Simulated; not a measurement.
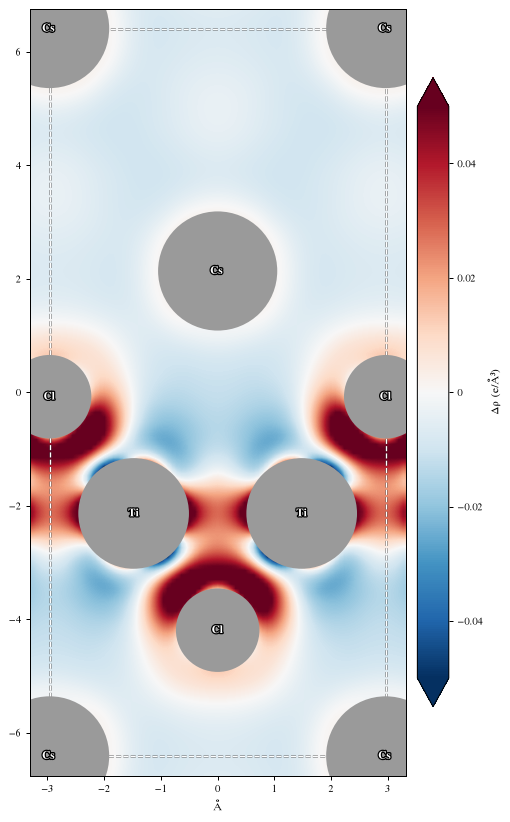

CsTiCl₃. Deformation density (self-consistent density less superposed neutral spherical atoms): a map on the (110) plane of the conventional cell, with grey discs over the atomic cores. Cores are masked to 1.0 Å (Cs), 1.0 Å (Ti) and 0.7 Å (Cl).

Space group P6_3/mmc; spin-polarised. It comes out metallic at this level (no Hubbard term), which in such compounds can be an artefact. Net moment 2.5 μB in the 10-atom cell of the calculation; other magnetic orders weren't tried. The cell comes from a database of computed structures, not from a measurement.

The calculation used DFT PBE, scalar-relativistic, plane waves, PAW.

In a PAW calculation such maps are meaningful between the atoms, not at the nuclei.

What does the deformation density say about the bonding?

Answer. Cl–Ti (2.53 Å): Δρ is +0.03 e/Å³ at the midpoint.
- Ti–Ti (2.96 Å): Δρ is +0.03 e/Å³ at the midpoint.
- Over the whole cell, outside the masked cores, the largest gain, 0.07 e/Å³, lies 1.0 Å from a chlorine nucleus and 1.6 Å from a titanium one, and the largest loss lies at the edge of the masked core of Ti.
- The rearranged charge, half the integral of |Δρ|, is about 0.16 e an atom.
- Bader charges: Cs +0.87, Ti +1.44 and Cl −0.77 e.

Cost of the run: 2.1 min on 2 threads of Arm Neoverse V2, with other jobs on the host, peak memory 1.6 GiB.
